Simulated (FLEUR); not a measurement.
**A series of single points on Cu3Pt**

System: Cu3Pt (Pm-3m, 4 atoms in the cell).
Method: Kohn-Sham DFT of a periodic cell, LDA, all-electron, no spin polarisation (FLEUR MaX-R8.1 (later development tree)).

The 5 runs differ only in the geometry, by an even scaling of the cell at fixed fractional positions. The structure derives from an entry of the Crystallography Open Database.

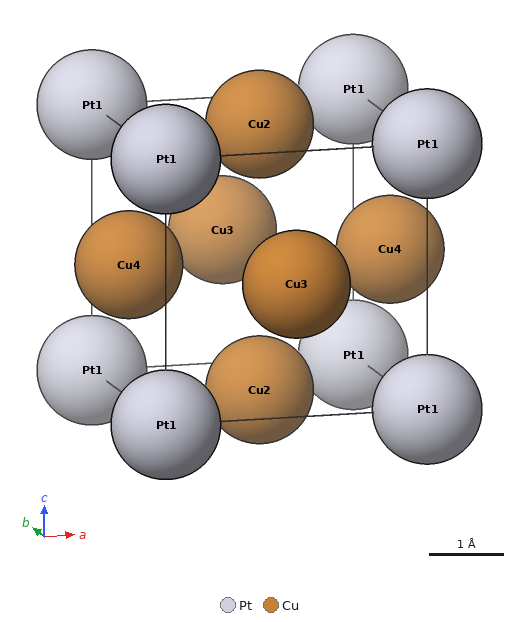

Figure 1. The structure of run 3 (spheres-only view of the cell of the calculation, seen slightly off an axis; atoms are numbered from 1 in the order of the input). An atom can appear more than once, as a periodic image.

## Input of run 3
```
<?xml version="1.0" encoding="UTF-8" standalone="no"?>
<fleurInput fleurInputVersion="0.39">
   <comment>
      Cu3Pt                                                                                               
   </comment>
   <calculationSetup>
      <cutoffs Kmax="5.05" Gmax="15.7" GmaxXC="15.7" numbands="0"/>
      <scfLoop itmax="60" minDistance="0.00001" maxIterBroyd="15" imix="Anderson" alpha="0.05" precondParam="0.0" spinf="2.0" sdNocoIR="T"/>
      <coreElectrons ctail="T" frcor="F" kcrel="0" coretail_lmax="0"/>
      <xcFunctional name="vwn" relativisticCorrections="F"/>
      <magnetism jspins="1"/>
      <soc l_soc="F" theta="0.0" phi="0.0" spav="F"/>
      <expertModes spex="0" secvar="F"/>
      <geometryOptimization l_f="F" forcealpha="1.0" forcemix="BFGS" epsdisp="0.00001" epsforce="0.00001"/>
      <ldaU l_linMix="F" mixParam="0.05" spinf="1.0"/>
   </calculationSetup>
   <cell>
      <bzIntegration valenceElectrons="75.0" mode="hist" fermiSmearingEnergy="0.00183747">
         <kPointListSelection listName="default-1"/>
         <!-- k-points included here -->
         <xi:include xmlns:xi="http://www.w3.org/2001/XInclude" href="kpts.xml"> </xi:include>
      </bzIntegration>
      <!-- symmetry operations included here -->
      <xi:include xmlns:xi="http://www.w3.org/2001/XInclude" href="sym.xml"> </xi:include>
      <bulkLattice scale="1.0000000000">
         <bravaisMatrix>
            <row-1>    7.0108839222659993     0.0000000000000000     0.0000000000000000</row-1>
            <row-2>    0.0000000000000000     7.0108839222659993     0.0000000000000000</row-2>
            <row-3>    0.0000000000000000     0.0000000000000000     7.0108839222659993</row-3>
         </bravaisMatrix>
      </bulkLattice>
   </cell>
   <atomSpecies>
      <species name="Platinum (Pt)" element="Pt" atomicNumber="78">
         <mtSphere radius="2.51" gridPoints="857" logIncrement="0.016"/>
         <atomicCutoffs lmax="10" lnonsphr="10"/>
         <electronConfig flipSpins="F">
            <coreConfig>(1s1/2) (2s1/2) (2p1/2) (2p3/2) (3s1/2) (3p1/2) (3p3/2) (4s1/2) (3d3/2) (3d5/2) (4p1/2) (4p3/2) (4d3/2) (4d5/2) (4f5/2) (4f7/2)</coreConfig>
            <valenceConfig>(5s1/2) (5p1/2) (5p3/2) (6s1/2) (5d3/2) (5d5/2)</valenceConfig>
            <stateOccupation state="(6s1/2)" spinUp="0.500000" spinDown="0.500000"/>
            <stateOccupation state="(5d3/2)" spinUp="1.800000" spinDown="1.800000"/>
            <stateOccupation state="(5d5/2)" spinUp="2.700000" spinDown="2.700000"/>
         </electronConfig>
         <energyParameters s="6" p="6" d="5" f="5"/>
         <lo type="SCLO" l="0" n="5" eDeriv="0"/>
         <lo type="SCLO" l="1" n="5" eDeriv="0"/>
         <lo type="SCLO" l="1" n="5" eDeriv="1"/>
         <lo type="SCLO" l="2" n="5" eDeriv="2"/>
         <lo type="SCLO" l="3" n="5" eDeriv="2"/>
      </species>
      <species name="Copper (Cu)" element="Cu" atomicNumber="29">
         <mtSphere radius="1.94" gridPoints="661" logIncrement="0.018"/>
         <atomicCutoffs lmax="8" lnonsphr="8"/>
         <electronConfig flipSpins="F">
            <coreConfig>(1s1/2) (2s1/2) (2p1/2) (2p3/2)</coreConfig>
            <valenceConfig>(3s1/2) (3p1/2) (3p3/2) (4s1/2) (3d3/2) (3d5/2)</valenceConfig>
            <stateOccupation state="(4s1/2)" spinUp="0.500000" spinDown="0.500000"/>
         </electronConfig>
         <energyParameters s="4" p="4" d="3" f="4"/>
         <lo type="SCLO" l="0" n="3" eDeriv="0"/>
         <lo type="SCLO" l="1" n="3" eDeriv="0"/>
         <lo type="SCLO" l="1" n="3" eDeriv="1"/>
         <lo type="SCLO" l="2" n="3" eDeriv="2"/>
         <lo type="SCLO" l="3" n="4" eDeriv="2"/>
      </species>
   </atomSpecies>
   <atomGroups>
      <atomGroup species="Platinum (Pt)">
         <relPos label="                   1">.0000000000 .0000000000 .0000000000</relPos>
         <force calculate="T" relaxXYZ="TTT"/>
      </atomGroup>
      <atomGroup species="Copper (Cu)">
         <relPos label="                   2">1.000/2.000 1.000/2.000 .0000000000</relPos>
         <relPos label="                   3">1.000/2.000 .0000000000 1.000/2.000</relPos>
         <relPos label="                   4">.0000000000 1.000/2.000 1.000/2.000</relPos>
         <force calculate="T" relaxXYZ="TTT"/>
      </atomGroup>
   </atomGroups>
   <output dos="F" band="F" slice="F">
      <checks vchk="F" cdinf="F"/>
      <bandDOS minEnergy="-.5*Htr" maxEnergy="0.5*Htr" sigma="0.015" storeEVData="T"/>
      <vacuumDOS vacdos="F" integ="F" star="F" nstars="0" locx1="0.0" locy1="0.0" locx2="0.0" locy2="0.0" nstm="0" tworkf="0.0"/>
      <unfoldingBand unfoldBand="F" supercellX="1" supercellY="1" supercellZ="1"/>
      <plotting iplot="0" polar="F">
         <plot TwoD="T" vec1="  1.0  0.0  0.0" vec2="  0.0  1.0  0.0" vec3="  0.0  0.0  1.0" zero="  0.0  0.0  0.0" file="plot"/>
      </plotting>
      <chargeDensitySlicing numkpt="0" minEigenval="0.0" maxEigenval="0.0" nnne="0" pallst="F"/>
      <specialOutput eonly="F"/>
      <moessbauerParams electricFieldGradient="T" isomerShift="T" coreHyperfine="T" valenceHyperfine="T"/>
      <magneticCircularDichroism mcd="F" energyLo="-10.0" energyUp="0.0"/>
   </output>
  <!-- We include the file relax.xml here to enable relaxations (see documentation) -->
  <xi:include xmlns:xi="http://www.w3.org/2001/XInclude" href="relax.xml"> <xi:fallback/> </xi:include>
</fleurInput>
```

Command:
```bash
inpgen -f crystal.txt -profile fastHighL; fleur_MPI
```

Lattice vectors (Å) and fractional positions of run 3:
```
   3.710000    0.000000    0.000000
   0.000000    3.710000    0.000000
   0.000000    0.000000    3.710000
Pt  0.000000  0.000000  0.000000
Cu  0.500000  0.500000  0.000000
Cu  0.500000  0.000000  0.500000
Cu  0.000000  0.500000  0.500000
```

Run 4 has the same physical settings and fractional positions; its lattice vectors (Å) are:
```
   3.758821    0.000000    0.000000
   0.000000    3.758821    0.000000
   0.000000    0.000000    3.758821
```

## Results, with one run withheld

| run | volume per atom (Å³) | free energy per atom, from the lowest run given (meV) |
| --- | --- | --- |
| 1 | 12.000 | 0.00 |
| 2 | 12.256 | 4.71 |
| 3 | 12.766 | 32.56 |
| 4 | 13.277 | ? |
| 5 | 13.532 | 109.94 |

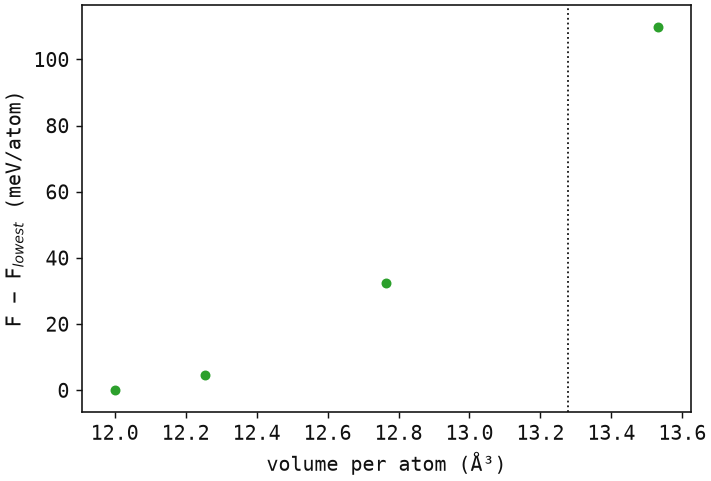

Figure 2. Free energy per atom of the runs given; the dotted line marks run 4.

Estimate the energy of run 4 from the others.

A quadratic polynomial in V^(−2/3) (the Birch–Murnaghan form), fitted to the 4 runs given, misses them by at most 0.16 meV per atom. With x = V^(−2/3) − 0.18452 Å⁻², it reads F = 22.124 − 6482.7 x + 4.6897e+05 x² (meV per atom). At run 4 it gives 80.01 meV per atom, and the run itself gives 80.19. The fit has no minimum inside this range.

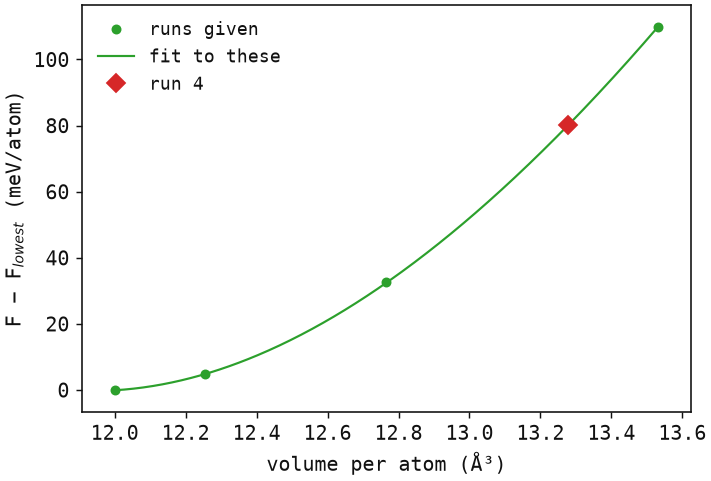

Figure 3. The fit and the withheld run.

## Output (run 4)
```
Welcome to FLEUR        (www.flapw.de)
      MaX-Release 8.1          (www.max-centre.eu)

 ========== k-point set info ==========
 Selected k-point list: default-1
 k-point list type: mesh
 7 x 7 x 7
 Number of k points: 20

 ------------Calculation Setup---------------------------
 Number of MPI-tasks      :            1
 Number of PE/node        :            1
 Number of OMP-threads    :            1
 Most efficient MPI parallelization for:
           1           2           4           5          10          20
 Additional eigenvalue parallelization possible
 Number of basis functions:          931
 Approximate size of matrices (H+S) per k-point:         0.013 GB
 --------------------------------------------------------

 Iteration:     1   Distance:      35.53537141 me/bohr^3

 Iteration:     2   Distance:      24.45438892 me/bohr^3

 Iteration:     3   Distance:      10.90320101 me/bohr^3

 Iteration:     4   Distance:       6.68439179 me/bohr^3

 Iteration:     5   Distance:       5.30621817 me/bohr^3

 Iteration:     6   Distance:       1.52788089 me/bohr^3

 Iteration:     7   Distance:       2.10536839 me/bohr^3

 Iteration:     8   Distance:       0.63134000 me/bohr^3

 Iteration:     9   Distance:       0.34363963 me/bohr^3

 Iteration:    10   Distance:       0.16384436 me/bohr^3

 Iteration:    11   Distance:       0.03478298 me/bohr^3

 Iteration:    12   Distance:       0.01489663 me/bohr^3

 Iteration:    13   Distance:       0.00327643 me/bohr^3

 Iteration:    14   Distance:       0.00185724 me/bohr^3

 Iteration:    15   Distance:       0.00011791 me/bohr^3

 Iteration:    16   Distance:       0.00009677 me/bohr^3

 Iteration:    17   Distance:       0.00008687 me/bohr^3

 Iteration:    18   Distance:       0.00001772 me/bohr^3

 Iteration:    19   Distance:       0.00000833 me/bohr^3

 ********************************************************************
 Run finished successfully
 Stop message:
   all done
 ********************************************************************
```

Notes: Spin–orbit coupling is left out, which matters for Pt.

Cost: 5 timed runs behind this (LDA equation of state; inputs of 4 atoms) took 3.5 to 4.3 min of wall time each (median 3.8 min), on one thread of Arm Neoverse N1. The hosts were shared with other jobs, which can slow a run.
